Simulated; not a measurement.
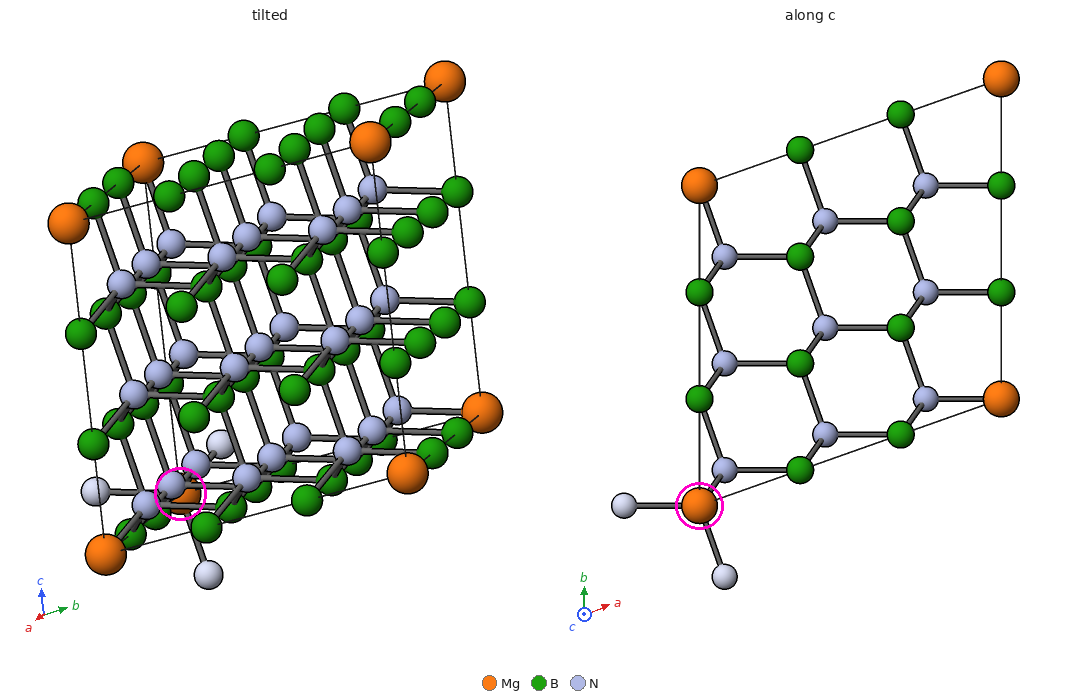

Drawn in the ball-and-stick manner and seen slightly off an axis and along the c axis. The wireframe shows the simulation cell. The neighbours of the ringed atom that lie outside the box are added in fainter colours.

Bonds shown: B–N up to 1.80 Å, Mg–N up to 2.76 Å (cut-off distances).

The composition is MgB26N27.

Give the coordination environment of B.

Each B has four N in a tetrahedral arrangement.

How do the bonded atoms link up through the crystal?

The bonds build a three-dimensional framework.

Starting structure: a structure as deposited in the Crystallography Open Database, repeated into a supercell with a point defect put in. Earlier steps of the study may have refined or changed the cell and positions. It went into a calculation with the program.

At this level of theory the cell isn't at rest (compressed, at 16 GPa and force components up to 8.4 eV/Å), so its distances can differ from those at equilibrium, the more so the softer the solid.

The run behind this (54 atoms in its input) needed 47 s (wall time) on one thread of Arm Neoverse V1. Command: `dft run input.yaml --threads 1 --pin off --max-ram 3072MiB --backend cpu --events-out ev --progress --plain --runs-dir out`. The host was shared with other jobs. The program was a development build.
